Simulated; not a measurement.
## CsO: an electron-density study

Space group Immm; not relaxed (largest force 0.7 eV/Å).

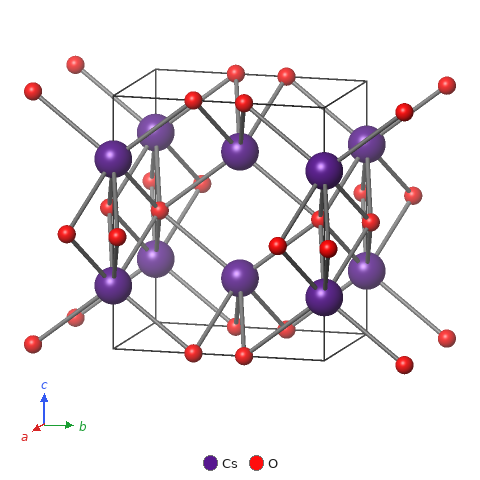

The conventional cell.

Input file:

```
crystal:
  lattice:
    - [-2.161, 3.215, 3.7585]
    - [2.161, -3.215, 3.7585]
    - [2.161, 3.215, -3.7585]
  atoms:
    - { symbol: Cs, position: [0.75, 0.75, 0.0] }
    - { symbol: Cs, position: [0.25, 0.25, 0.0] }
    - { symbol: O, position: [0.62, 0.0, 0.62] }
    - { symbol: O, position: [0.38, 0.0, 0.38] }
basis:
  ecutwfc: 420
  fft_grid_basis: typed
kpoints:
  mp_grid: { grid: [8, 8, 8] }
hamiltonian:
  xc: pbe
scf:
  occupations: { method: gaussian, width: 0.05 }
output:
  forces: true
  stress: true
  eigenvalues: true
  bader: true
  write_density: true
  volumetric_format: npy
  elf: true
```

Command:

```sh
dft run input.yaml --threads 1 --pin off --max-ram 2560MiB --backend cpu --events-out ev --progress --plain --runs-dir out
```

The picture shows the conventional cell (a = 4.32 Å, b = 6.43 Å, c = 7.52 Å, α = 90.00°, β = 90.00°, γ = 90.00°).

Level of theory: DFT PBE, scalar-relativistic, plane waves, PAW.

Core electrons are frozen (PAW), so the maps are meaningful between the atoms, not at the nuclei.

Part 1: Bonding charge

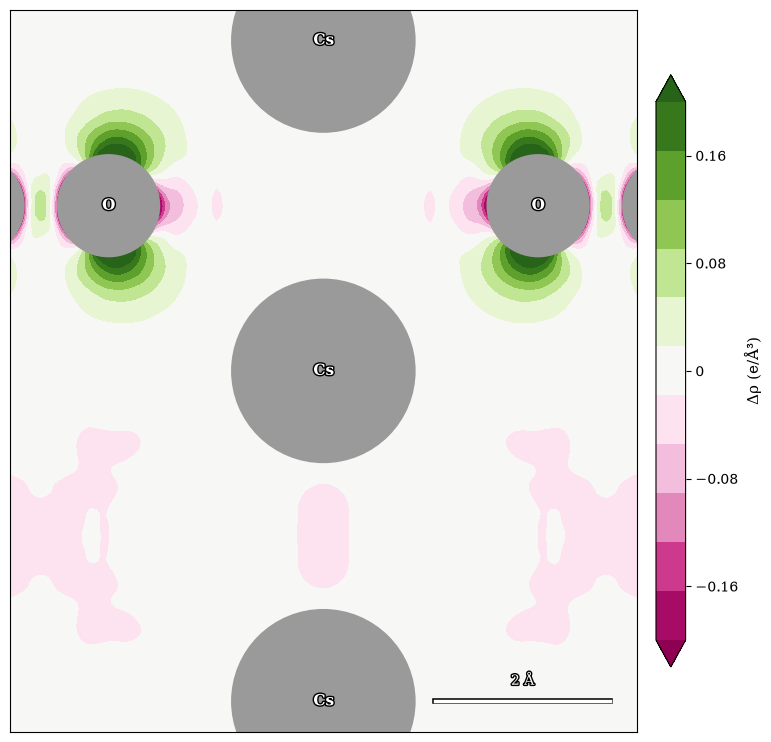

Deformation density (self-consistent density less superposed neutral spherical atoms): a map on the (100) plane of the conventional cell, with grey discs over the atomic cores. Cores are masked to 1.0 Å (Cs) and 0.6 Å (O).

> Where does charge go when the atoms form this crystal?

O–O (1.54 Å): Δρ is +0.08 e/Å³ at the midpoint (close to a masked core, so read it with care).
- Cs–O (2.97 Å): Δρ is −0.012 e/Å³ at the midpoint, so little or no bond charge builds up halfway (this contact isn't in the plane drawn).
- Over the whole cell, outside the masked cores, the largest gain lies at the edge of the masked core of O, and the largest loss lies there too, in other directions.
- In all about 0.28 e an atom is rearranged against the free atoms.
- Bader charges: Cs +0.79 and O −0.79 e.

Part 2: States by energy

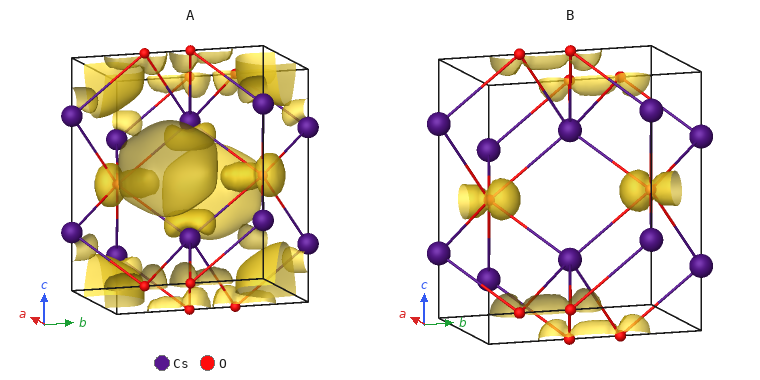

CsO: densities of the states in two energy windows, as isosurfaces (each at a level of its own) in the conventional cell.

> The windows, about the valence-band maximum, are −5.08 to −4.88 eV and +1.8 to +2.4 eV. Which panel shows which?

Panel A: +1.8 to +2.4 eV, the bottom of the conduction band, mainly Cs 6s (60 %), O 2p (25 %) and O 2s (10 %).
Panel B: −5.08 to −4.88 eV, a separate group of bands, mainly O 2p (85 %).
The characters are Löwdin shares on a minimal set of atomic orbitals.

Part 3: Moving an atom

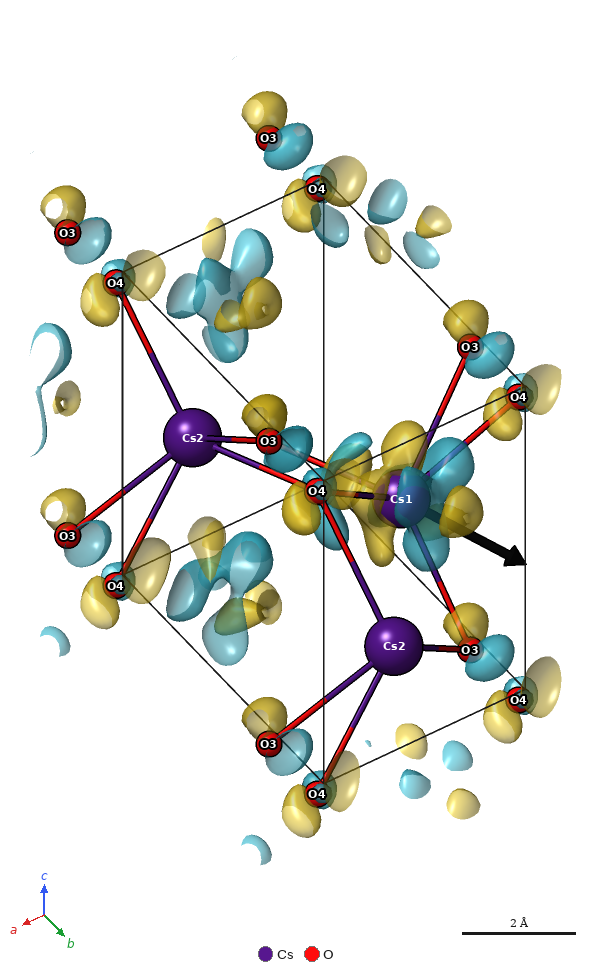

Cs1 was moved by 0.15 Å roughly along [−1 2 0] in the axes of the cell drawn (arrow, not to scale). Change of the density less the rigid motion of the neutral atom's own density: yellow surfaces at +0.003 and cyan ones at −0.003 e/Å³, in the cell of the calculation (origin moved) seen along [111].

Not relaxed before the move (largest force component 0.7 eV/Å).

> How do the electrons respond beyond following the atom?

About 0.04 e is rearranged in the cell. Outside the cores the largest gain, 0.010 e/Å³, lies 1.2 Å from a caesium nucleus and 1.9 Å from an oxygen one, and the largest loss lies at the edge of the masked core of Cs.

> How much does the computed force on the atom change?

The force on it changes by 0.33 eV/Å along the move, against it: a stiffness of about 2.2 eV/Å² for this sublattice shift.

Part 4: Doping

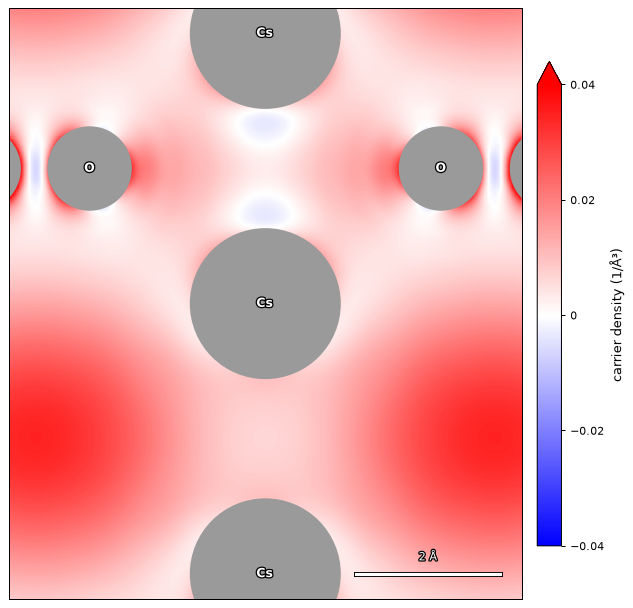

Where the extra electron sits when 0.2 electron is added to the 4-atom cell of the calculation (uniform compensating background, atoms fixed); the change of density for each carrier, counted positive where the carrier is: a map on the (100) plane of the conventional cell, with grey discs over the atomic cores. Cores are masked to 1.0 Å (Cs) and 0.6 Å (O).

> On which atoms does the carrier sit?

Summed over atomic cells sized by the Bader volumes, the added electron divides as Cs about 80 % and O about 20 %; the most favoured element is Cs, which fills 70 % of the volume.
- Over the whole cell, outside the cores, it is densest 2.9 Å from a caesium nucleus.
- The counter-flow of charge adds up to under 0.1 e for each carrier.
- These are shares of the net change, screening included; the states that take the carrier can be more concentrated.

Part 5: Change of volume

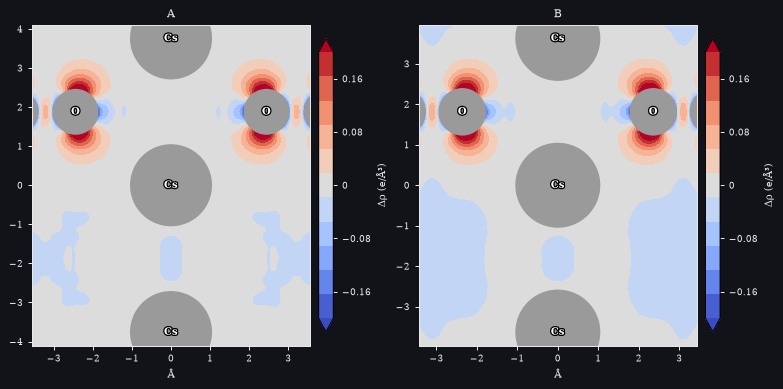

CsO: deformation density on the (100) plane of the conventional cell at two volumes, with the same fractional coordinates and one colour scale. Grey discs cover the cores. Panel B has 90 % of the volume of panel A.

> What changes between the database cell and the scaled one?

The pressure is 0.6 GPa in A and 5.1 GPa in B. Bader charges in A: Cs +0.79 and O −0.79 e; in B: Cs +0.78 and O −0.78 e. The rearranged charge is 0.28 e an atom in A and 0.27 e in B.

Part 6: Putting it together

Charge passes from Cs (Pauling electronegativity 0.79) to O (3.44), the direction that the scale predicts; the Bader charges fall short of whole formal charges, as they usually do. The electron favours Cs (80 % of it on 70 % of the volume), in line with the bottom of the conduction band, which is mainly Cs 6s. A carrier enters the states at the band edge, and screening then spreads part of it over the cell. The two pressures give a mean stiffness −ΔP/Δln V of about 43 GPa over this range, with the atoms held at their fractional positions.

Run times: 5 timed runs behind this (inputs of 4 atoms) took 18 s to 1.7 min of wall time each (median 56 s), on one thread of Intel Xeon Platinum 8488C (Sapphire Rapids). The hosts were shared, so the times are rough. The program was a development build.
